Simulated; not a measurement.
## Electronic structure of SrLi2SiO4 in real space

Input

```
crystal:
  lattice:
    - [4.9338610214, 0.0, 0.0]
    - [-2.4669305107, 4.2728489833, 0.0]
    - [0.0, 0.0, 12.243571699]
  atoms:
    - { symbol: Li, position: [0.6620758414, 0.5901317842, 0.7455837979] }
    - { symbol: Li, position: [0.9280559428, 0.3379241586, 0.4122504646] }
    - { symbol: Li, position: [0.4098682158, 0.0719440572, 0.0789171313] }
    - { symbol: Li, position: [0.3379241586, 0.9280559428, 0.5877495354] }
    - { symbol: Li, position: [0.5901317842, 0.6620758414, 0.2544162021] }
    - { symbol: Li, position: [0.0719440572, 0.4098682158, 0.9210828687] }
    - { symbol: Sr, position: [0.4180463925, 0.0, 0.8333333333] }
    - { symbol: Sr, position: [0.5819536075, 0.5819536075, 0.5] }
    - { symbol: Sr, position: [0.0, 0.4180463925, 0.1666666667] }
    - { symbol: Si, position: [0.2790076128, 0.0, 0.3333333333] }
    - { symbol: Si, position: [0.7209923872, 0.7209923872, 0.0] }
    - { symbol: Si, position: [0.0, 0.2790076128, 0.6666666667] }
    - { symbol: O, position: [0.5459088378, 0.5102403079, 0.1077162974] }
    - { symbol: O, position: [0.9643314701, 0.4540911622, 0.7743829641] }
    - { symbol: O, position: [0.4897596921, 0.0356685299, 0.4410496307] }
    - { symbol: O, position: [0.4540911622, 0.9643314701, 0.2256170359] }
    - { symbol: O, position: [0.5102403079, 0.5459088378, 0.8922837026] }
    - { symbol: O, position: [0.0356685299, 0.4897596921, 0.5589503693] }
    - { symbol: O, position: [0.0713961637, 0.7608550963, 0.9968306118] }
    - { symbol: O, position: [0.6894589327, 0.9286038363, 0.6634972785] }
    - { symbol: O, position: [0.2391449037, 0.3105410673, 0.3301639451] }
    - { symbol: O, position: [0.9286038363, 0.6894589327, 0.3365027215] }
    - { symbol: O, position: [0.7608550963, 0.0713961637, 0.0031693882] }
    - { symbol: O, position: [0.3105410673, 0.2391449037, 0.6698360549] }
basis:
  ecutwfc: 420
kpoints:
  mp_grid: { grid: [6, 6, 2] }
hamiltonian:
  xc: lda
scf:
  occupations: { method: gaussian, width: 0.02 }
output:
  forces: true
  stress: true
  eigenvalues: true
  write_density: true
  write_potential: true
  elf: true
  volumetric_format: npy
relax:
  adjacent_minimum: "off"
  f_tol: 0.005
  max_steps: 80
  cell: { stress_tol: 0.05 }
```

Launched as:

```sh
dft run input.yaml --threads 8 --pin off --max-ram 22528MiB --backend cpu --events-out ev --progress --plain --runs-dir out
```

Below, planes, directions and counts refer to the conventional cell (a = 4.93 Å, b = 4.93 Å, c = 12.24 Å, α = 90.00°, β = 90.00°, γ = 120.00°).

Space group P3₁21; a cell that goes back to a database of computed crystals (as listed there, or changed since), not necessarily the ambient phase.

All numbers below come from DFT LDA, scalar-relativistic, plane waves, PAW.

The density is the valence pseudo-density of a PAW calculation; it isn't the true density close to the nuclei.

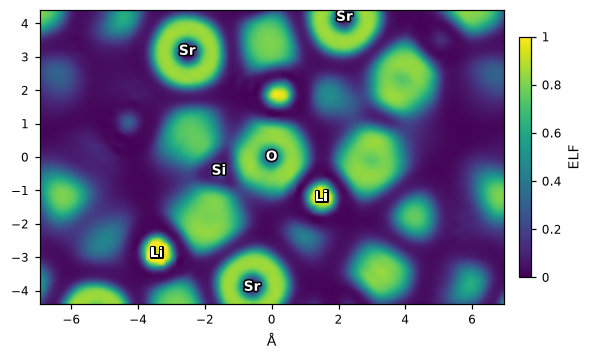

Figure 1. Electron localisation function on the (111) plane of the conventional cell.

### What do the fields say about this system?

Atoms in the plane: Li, Sr, Si and O.
Atoms just off the plane (Li, 0.3 Å away, Si, 0.5 Å away and O, 0.4 Å away) can leave unmarked features too.
Si–O (1.63 Å): the ELF peaks at about 0.85 between the atoms.
Li–O (1.92 Å): the ELF peaks at about 0.85 in the valence shell of O, 0.7 Å from its nucleus, and falls to about 0 next to Li; an ionic contact with no shared pair.
The features right at Li and Sr lie inside the PAW spheres, where the map follows smoothed inner orbitals and isn't to be read closely.

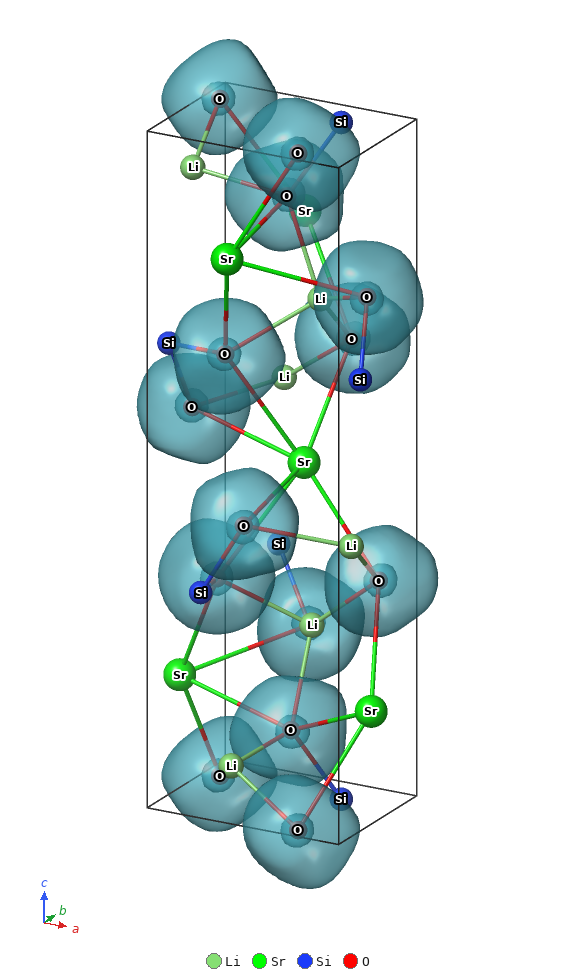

Figure 2. Isosurface of the electron localisation function at 0.6 (cyan), seen slightly off an axis. Core shells and regions of very low density are left out. Sticks mark near contacts.

### Identify the bonds, lone pairs and shells in this picture.

The ELF exceeds this value in twelve regions on O in which the atom's valence shell and bonds are merged, counted in one cell of 24 atoms. Regions shared between cells count once. Profiles from the grid: Li–O (1.90 Å): the ELF peaks at about 0.85 in the valence shell of O, 0.6 Å from its nucleus, and falls to about 0.05 next to Li; a largely ionic contact.

### Metal or insulator at this level of theory?

It is gapped, with a Kohn–Sham gap of 4.8 eV at the computed k-points, an upper bound to the gap of this method.

A run of the LDA cell relaxation behind this (24 atoms in its input) took 28 s of wall time on 8 threads of Arm Neoverse V1, with a peak memory of 1.3 GiB. The host was shared, so the time is rough. The program was a development build.
